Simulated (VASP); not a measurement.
```xyz
3
Lattice="3.3042 0.0000 0.0000 -1.6521 2.8615 0.0000 0.0000 0.0000 3.8465" Properties=species:S:1:pos:R:3 pbc="T T T"
Y     0.0000    0.0000    0.0000
B     1.6521    0.9538    1.9232
B     0.0000    1.9077    1.9232
```

Space group P6/mmm.

The calculation used VASP, Kohn-Sham DFT of a periodic cell, PBE, VASP PAW PBE potentials, gw, light.

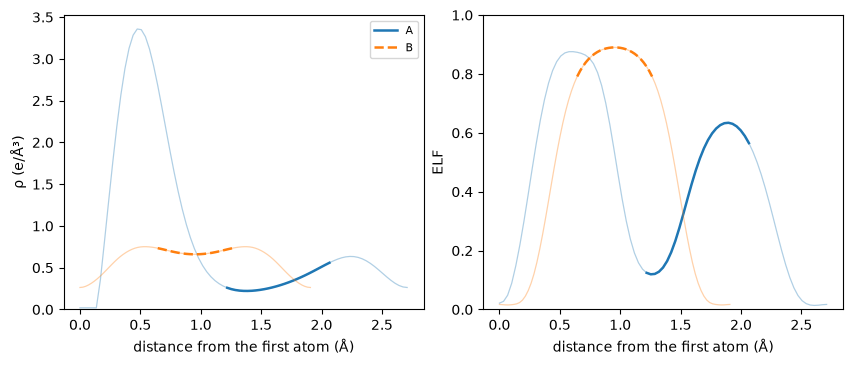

YB2. Valence pseudo-density and ELF along straight lines between neighbouring atoms. Thin, pale parts lie inside the atomic spheres.

The density is the valence pseudo-density of a PAW calculation; it isn't the true density close to the nuclei.

Q: Which curve belongs to which contact (B–B and Y–B)? The first atom named is at distance zero.

A: Curve A: Y–B (2.71 Å): the density is about 0.22 e/Å³ at the midpoint; the ELF peaks at about 0.65 in the valence shell of B, 0.8 Å from its nucleus, and is about 0.15 at the midpoint. Curve B: B–B (1.91 Å): ρ is about 0.66 e/Å³ halfway; the ELF peaks at about 0.90 between the atoms.

Timing: the PBE single point behind this (3 atoms in its input) took 52 s on one MPI rank of AMD EPYC 7R43 (Zen 3). Command: `mpirun -np 1 vasp_std > vasp.out`. The host was shared, so the time is rough.
